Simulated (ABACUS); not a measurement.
Ta: band-structure run (part 2 of 2)

Continued. System: Ta (Im-3m, 1 atom in the cell). Method: Kohn-Sham DFT of a periodic cell, TM, SG15 ONCV 1.2 PBE, no spin polarisation (ABACUS 3.10.1); cutoff 938.79 eV, 7×7×7 k-mesh, fermi-dirac of 0.05 eV. The structure derives from an entry of the Crystallography Open Database.

Geometry of the input (Å; fractional positions):
```
-1.6513  1.6513  1.6513
1.6513  -1.6513  1.6513
1.6513  1.6513  -1.6513
Ta 0.0000  0.0000  0.0000
```

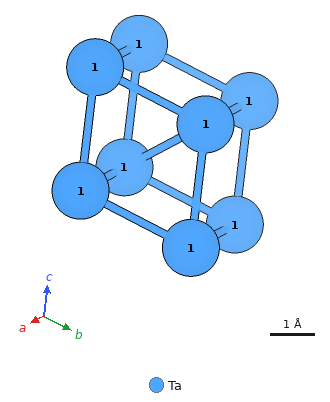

The structure (ball-and-stick view of the cell of the calculation, seen slightly off an axis; atoms are numbered from 1 in the order of the input).

**The program's output, continued**
```
----------------------------------------------------------

 PW ALGORITHM --------------- ION=   1  ELEC=   4--------------------------------

 Density error is 6.90931330122e-05
                          Error Threshold = 3.14060506181e-06
----------------------------------------------------------
     Energy           Rydberg                 eV
----------------------------------------------------------
 E_KohnSham     -496.1758499770      -6750.8187696807
 E_Harris       -496.2322235129      -6751.5857709850
 E_Fermi        2.1660137163         29.4701284884
----------------------------------------------------------

 PW ALGORITHM --------------- ION=   1  ELEC=   5--------------------------------

 Density error is 1.89576001418e-06
                          Error Threshold = 2.55900492638e-07
----------------------------------------------------------
     Energy           Rydberg                 eV
----------------------------------------------------------
 E_KohnSham     -496.1758823097      -6750.8192095890
 E_Harris       -496.1722181573      -6750.7693562390
 E_Fermi        2.1664280667         29.4757660146
----------------------------------------------------------

 PW ALGORITHM --------------- ION=   1  ELEC=   6--------------------------------

 Density error is 9.18871419055e-08
                          Error Threshold = 7.02133338587e-09
----------------------------------------------------------
     Energy           Rydberg                 eV
----------------------------------------------------------
 E_KohnSham     -496.1758827913      -6750.8192161415
 E_Harris       -496.1712587827      -6750.7563032777
 E_Fermi        2.1662983000         29.4740004484
----------------------------------------------------------

 PW ALGORITHM --------------- ION=   1  ELEC=   7--------------------------------

 Density error is 9.14744764369e-11
                          Error Threshold = 3.40322747798e-10
----------------------------------------------------------
     Energy           Rydberg                 eV
----------------------------------------------------------
 E_KohnSham     -496.1758828181      -6750.8192165063
 E_KS(sigma->0) -496.1756987501      -6750.8167121330
 E_Harris       -496.1758410151      -6750.8186477475
 E_band         14.1709551270        192.8057358289
 E_one_elec     -128.7102363993      -1751.1926059575
 E_Hartree      97.7049314187        1329.3437899930
 E_xc           -40.0733855813       -545.2263820570
 E_Ewald        -425.0968241202      -5783.7390097382
 E_entropy(-TS) -0.0003681360        -0.0050087467
 E_descf        0.0000000000         0.0000000000
 E_exx          0.0000000000         0.0000000000
 E_Fermi        2.1663182817         29.4742723129
----------------------------------------------------------

 charge density convergence is achieved
 final etot is -6750.8192165 eV
 EFERMI = 29.474272313 eV

 STATE ENERGY(eV) AND OCCUPATIONS    NSPIN == 1
 1/5 kpoint (Cartesian) = 0.0000 0.0000 0.0000 (1205 pws)
       1       -37.3690     0.00583090
       2       -3.38487     0.00583090
       3       -3.38487     0.00583090
       4       -3.38487     0.00583090
       5        10.9040     0.00583090
       6        10.9040     0.00583090
       7        10.9040     0.00583090
       8        10.9528     0.00583090
       9        10.9528     0.00583090
      10        10.9528     0.00583090
      11        10.9829     0.00583090
      12        21.7459     0.00583090
      13        30.4134    4.06356e-11
      14        30.4134    4.06356e-11
      15        30.4134    4.06356e-11
      16        33.6488    3.20976e-39
      17        33.6488    3.20976e-39
      18        43.9948        0.00000
      19        43.9948        0.00000
      20        43.9948        0.00000
      21        55.1728        0.00000
      22        55.1728        0.00000
      23        57.7183        0.00000
      24        57.7183        0.00000

 2/5 kpoint (Cartesian) = 0.043256 -0.043256 0.0000 (1177 pws)
       1       -37.3478      0.0699708
       2       -3.61683      0.0699708
       3       -3.45691      0.0699708
       4       -3.38616      0.0699708
       5        10.9074      0.0699708
       6        10.9121      0.0699708
       7        10.9129      0.0699708
       8        10.9449      0.0699708
       9        10.9487      0.0699708
      10        10.9506      0.0699708
      11        10.9731      0.0699708
      12        22.6038      0.0699708
      13        29.8735    2.38196e-05
      14        30.1428    1.09248e-07
      15        31.2915    1.15011e-17
      16        33.0317    8.82438e-33
      17        33.6677    2.63977e-38
      18        44.6410        0.00000
      19        45.5021        0.00000
      20        45.9451        0.00000
      21        51.1924        0.00000
      22        52.4533        0.00000
      23        56.5470        0.00000
      24        57.8629        0.00000

 3/5 kpoint (Cartesian) = 0.086513 -0.086513 0.0000 (1170 pws)
       1       -37.3001      0.0699708
       2       -4.11169      0.0699708
       3       -3.61574      0.0699708
       4       -3.38921      0.0699708
       5        10.9115      0.0699708
       6        10.9226      0.0699708
       7        10.9284      0.0699708
       8        10.9305      0.0699708
       9        10.9397      0.0699708
      10        10.9493      0.0699708
      11        10.9649      0.0699708
      12        24.4632      0.0699708
      13        28.8730      0.0699704
      14        29.4490      0.0436441
      15        33.2189    2.08615e-34
      16        33.7271    8.03692e-39
      17        33.9322    1.32924e-40
      18        43.7325        0.00000
      19        45.2404        0.00000
      20        49.3225        0.00000
      21        51.0654        0.00000
      22        51.8734        0.00000
      23        52.7645        0.00000
      24        55.5014        0.00000

 4/5 kpoint (Cartesian) = 0.12977 -0.12977 0.0000 (1170 pws)
       1       -37.2615      0.0699708
       2       -4.48564      0.0699708
       3       -3.74022      0.0699708
       4       -3.39181      0.0699708
       5        10.9088      0.0699708
       6        10.9103      0.0699708
       7        10.9108      0.0699708
       8        10.9455      0.0699708
       9        10.9528      0.0699708
      10        10.9572      0.0699708
      11        10.9639      0.0699708
      12        25.2503      0.0699708
      13        28.2083      0.0699708
      14        30.5737    1.97417e-11
      15        33.6175    7.19377e-38
      16        34.4585    3.56903e-45
      17        36.7873    2.11342e-65
      18        41.5019        0.00000
      19        41.9661        0.00000
      20        46.9760        0.00000
      21        51.6496        0.00000
      22        54.0547        0.00000
      23        55.5550        0.00000
      24        55.6974        0.00000

 5/5 kpoint (Cartesian) = 0.043256 0.043256 -0.086513 (1162 pws)
       1       -37.3134       0.139942
       2       -3.95535       0.139942
       3       -3.54572       0.139942
       4       -3.43941       0.139942
       5        10.9138       0.139942
       6        10.9220       0.139942
       7        10.9265       0.139942
       8        10.9291       0.139942
       9        10.9454       0.139942
      10        10.9472       0.139942
      11        10.9626       0.139942
      12        24.0595       0.139942
      13        29.2472       0.138466
      14        29.3112       0.134771
      15        32.6098    8.14306e-29
      16        33.1168    3.21422e-33
      17        34.1508    3.35859e-42
      18        45.2476        0.00000
      19        45.7228        0.00000
      20        47.4350        0.00000
      21        50.0711        0.00000
      22        51.3805        0.00000
      23        54.5378        0.00000
      24        58.3334        0.00000

------------------------------------------------------------------------------------------
 TOTAL-FORCE (eV/Angstrom)
------------------------------------------------------------------------------------------
                       Ta1         0.0000000000         0.0000000000         0.0000000000
------------------------------------------------------------------------------------------

----------------------------------------------------------------
 TOTAL-STRESS (KBAR)
----------------------------------------------------------------
       -57.5500992852        -0.0000000000        -0.0000000000
        -0.0000000000       -57.5500992852         0.0000000000
         0.0000000000         0.0000000000       -57.5500992852
----------------------------------------------------------------
 TOTAL-PRESSURE: -57.550099 KBAR

 --------------------------------------------
 !FINAL_ETOT_IS -6750.8192165063128414 eV
 --------------------------------------------
```

**Standard output**
```
ABACUS v3.10.1

               Atomic-orbital Based Ab-initio Computation at UStc

 dft_functional readin is: MGGA_X_TM+MGGA_C_TM
 dft_functional in pseudopot file is: PBE
 Please make sure this is what you need

%%%%%%%%%%%%%%%%%%%%%%%%%%%%%%%%%%%%%%%%%%%%%%%%%%%%%%%%%%%%%%%%%%%%%%%%%%%%%%%%%%%%%%%%%%%%%%%%%%%%%%%%%
 Warning: the number of valence electrons in pseudopotential > 5 for Ta: [Xe] 4f14 5d3 6s2
 Pseudopotentials with additional electrons can yield (more) accurate outcomes, but may be less efficient.
 If you're confident that your chosen pseudopotential is appropriate, you can safely ignore this warning.
%%%%%%%%%%%%%%%%%%%%%%%%%%%%%%%%%%%%%%%%%%%%%%%%%%%%%%%%%%%%%%%%%%%%%%%%%%%%%%%%%%%%%%%%%%%%%%%%%%%%%%%%%

 UNIFORM GRID DIM        : 30 * 30 * 30
 UNIFORM GRID DIM(BIG)   : 30 * 30 * 30
func,idMGGA_X_TM 540
func,idMGGA_C_TM 251
 ---------------------------------------------------------
 Self-consistent calculations for electrons
 ---------------------------------------------------------
 SPIN    KPOINTS         PROCESSORS  THREADS
 1       20              4           4
 ---------------------------------------------------------
 Use plane wave basis
 ---------------------------------------------------------
 ELEMENT NATOM       XC
 Ta      1
 ---------------------------------------------------------
 Initial plane wave basis and FFT box
 ---------------------------------------------------------
 -------------------------------------------
 SELF-CONSISTENT :
 -------------------------------------------
 START CHARGE      : atomic
 ITER       ETOT/eV          EDIFF/eV         DRHO         DKIN
 DA1     -6.74941133e+03   0.00000000e+00   7.5595e-02   6.9962e-01
 DA2     -6.75059629e+03  -1.18496733e+00   1.1140e-02   3.5638e-01
 DA3     -6.75080715e+03  -2.10856046e-01   8.4796e-04   8.4227e-02
 DA4     -6.75081877e+03  -1.16207253e-02   6.9093e-05   1.0010e-02
 DA5     -6.75081921e+03  -4.39908338e-04   1.8958e-06   6.6977e-04
 DA6     -6.75081922e+03  -6.55249039e-06   9.1887e-08   2.4927e-04
 DA7     -6.75081922e+03  -3.64776878e-07   9.1474e-11   2.6264e-04
----------------------------------------------------------------
 TOTAL-STRESS (KBAR)
----------------------------------------------------------------
       -57.5500992852        -0.0000000000        -0.0000000000
        -0.0000000000       -57.5500992852         0.0000000000
         0.0000000000         0.0000000000       -57.5500992852
----------------------------------------------------------------
 TOTAL-PRESSURE: -57.550099 KBAR
```

**Summary**

| quantity | value |
| --- | --- |
| outcome | converged |
| space group (tolerance 0.01 Å) | Im-3m (229) |
| electrons treated | 27 |
| free energy | −6750.8192 eV |
| Fermi energy of the self-consistent step | 29.474 eV |
| gap on the k-point mesh | none (metallic) |
| pressure | −5.76 GPa |
| largest force (length of the vector) | under 0.001 eV/Å |

**Notes**

Spin–orbit coupling is left out, which matters for Ta. The cell is under a tension of 5.8 GPa at this level, so it is not at its volume of zero pressure.

Hardware used: 4 MPI ranks of Intel Xeon Platinum 8488C (Sapphire Rapids). The host was shared with other jobs.
